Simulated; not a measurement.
System: CsCl-type RbCl, space group Pm-3m, 2 atoms in the cell, relaxed with r2SCAN; unstrained, cubic a = 3.932 Å. The cell is strained along y with the other two lengths held; symmetry fixes the atoms. Points keep the names of the unstrained cell; those that the strain makes unlike carry their directions on the cubic axes x, y, z. Computed with an electronic-structure code: PBE, built-in PAW set, no spin polarisation, no spin-orbit coupling, 6×6×6 k mesh, 420 eV cutoff.

At 0 % the lowest conduction levels at the points plotted lie 4.98 eV (Γ), 6.21 eV (M [110]/[011]) and 6.21 eV (M [101]) above the valence top at M [110]/[011].

How does each level move from 0 % to +4.52 %?

Answer. Γ falls by 0.28 eV, M [110]/[011] falls by 0.17 eV and M [101] stays within 0.02 eV. Unstrained, the M points are equivalent. At +4.52 % the lowest conduction level is 6.05 eV at M [110]/[011] and 6.19 eV at M [101] above the valence top, a splitting of 0.14 eV, or 32 meV for each 1 % of strain on average. The lowest is the one at Γ, over the whole range, so among these points the gap stays indirect.

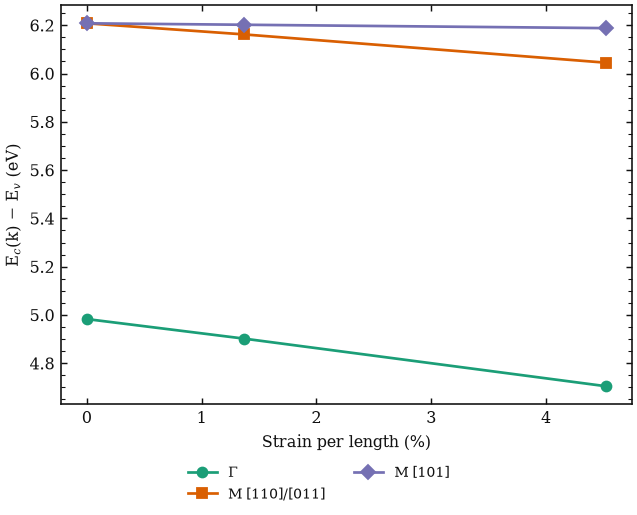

Lowest conduction level at each named k point, counted from the valence-band top at M [110]/[011].

| strain | Γ (eV) | M [110]/[011] (eV) | M [101] (eV) |
| --- | --- | --- | --- |
| 0 % | 4.98 | 6.21 | 6.21 |
| +1.37 % | 4.90 | 6.16 | 6.20 |
| +4.52 % | 4.71 | 6.04 | 6.19 |

LDA, GGA and most meta-GGA functionals understate gaps. The usual form of RbCl is rocksalt.

Run times: 3 timed runs behind this (PBE single point; inputs of 2 atoms) took 0.63 to 1.6 s of wall time each, on 4 threads of Arm Neoverse N1 or Arm Neoverse V1. Launch command of the longest: `dft run input.yaml --threads 4 --pin off --max-ram 3686MiB --backend cpu --events-out ev --progress --plain --runs-dir out`. The hosts were shared with other jobs. The program was a development build.
